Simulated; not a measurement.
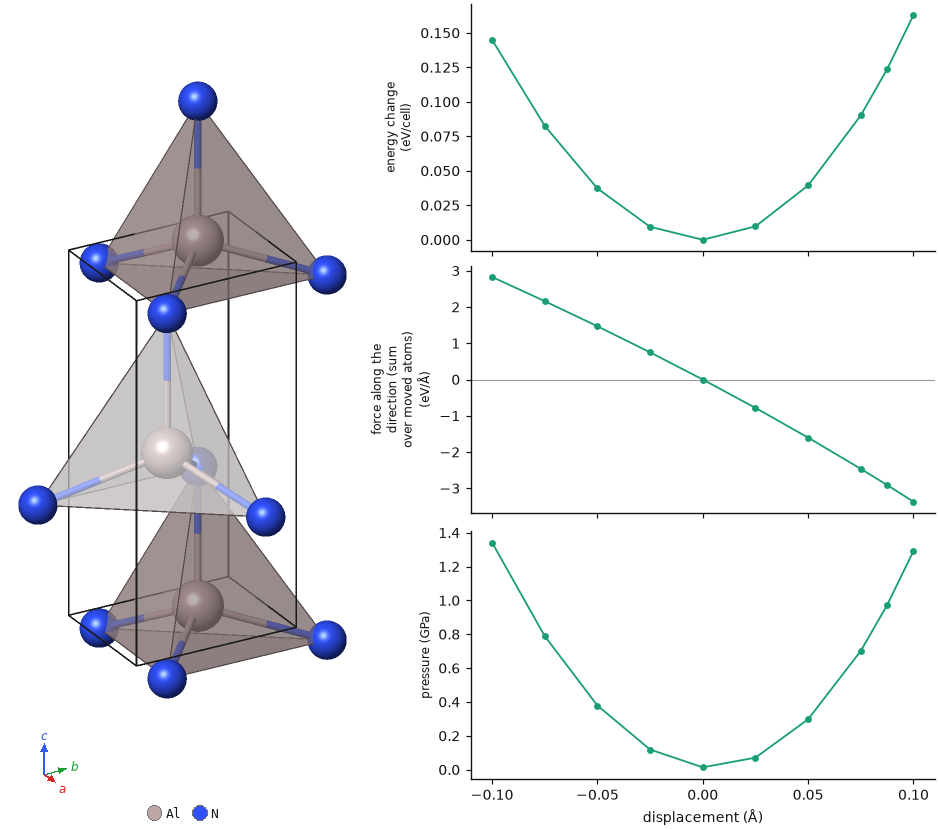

The plot gives the computed energy change, force along the direction (sum over moved atoms) and pressure against displacement for AlN, space group P6_3mc (No. 186). The cell is drawn beside the plot.

Starting cell:
```xyz
4
Lattice="3.1067 0.0000 0.0000 -1.5533 2.6905 0.0000 0.0000 0.0000 4.9784" Properties=species:S:1:pos:R:3 pbc="T T T"
Al    0.0000    1.7936    0.0084
Al    1.5533    0.8968    2.4976
N     0.0000    1.7936    1.9083
N     1.5533    0.8968    4.3975
```

How it was computed, with an electronic-structure code: all atoms of one element of a crystal moved along a line, all else fixed, by plane-wave density functional theory with PAW datasets, free energies less that of the undisturbed cell, pressure positive in compression; scalar-relativistic. Level: r2SCAN, no spin polarisation.

wave cutoff 500 eV; k mesh 12×12×6; occupations Gaussian; smearing width 0.05 eV; k shift (0, 0, 0) (mesh steps); start relaxed; moved element Al; direction (−0.8227, −0.475, −0.3122) (Cartesian unit vector).

**Is the given structure stable along this path?**

Yes: the energy rises on both sides of the starting structure, which is therefore a minimum along this path.

**Read off the course of the force along the direction (sum over moved atoms).**

It falls from 2.83 eV/Å at displacement −0.1000 Å to −3.37 eV/Å at 0.1000 Å, and changes sign near 0.000 Å.

**How does the pressure vary with displacement?**

It goes from 1.342 GPa at displacement −0.1000 Å to 1.292 GPa at 0.1000 Å, not monotonically, with a low of 0.014 GPa at 0.0000 Å.

**What does the calculation give for the harmonic force constant k (E = k x²/2 near the start)?**

30.6 eV/Å².

Run times: 10 of the runs behind this (r2SCAN single point; inputs of 4 atoms) took 6.3 to 27 s of wall time each (median 21 s), on 1 to 2 threads of Arm Neoverse V2 or Intel Xeon Platinum 8375C (Ice Lake). Launch command of the longest: `dft run input.yaml --threads 1 --pin off --max-ram 2560MiB --backend cpu --events-out ev --progress --plain --runs-dir out`. The hosts were shared, and the program was a development build.
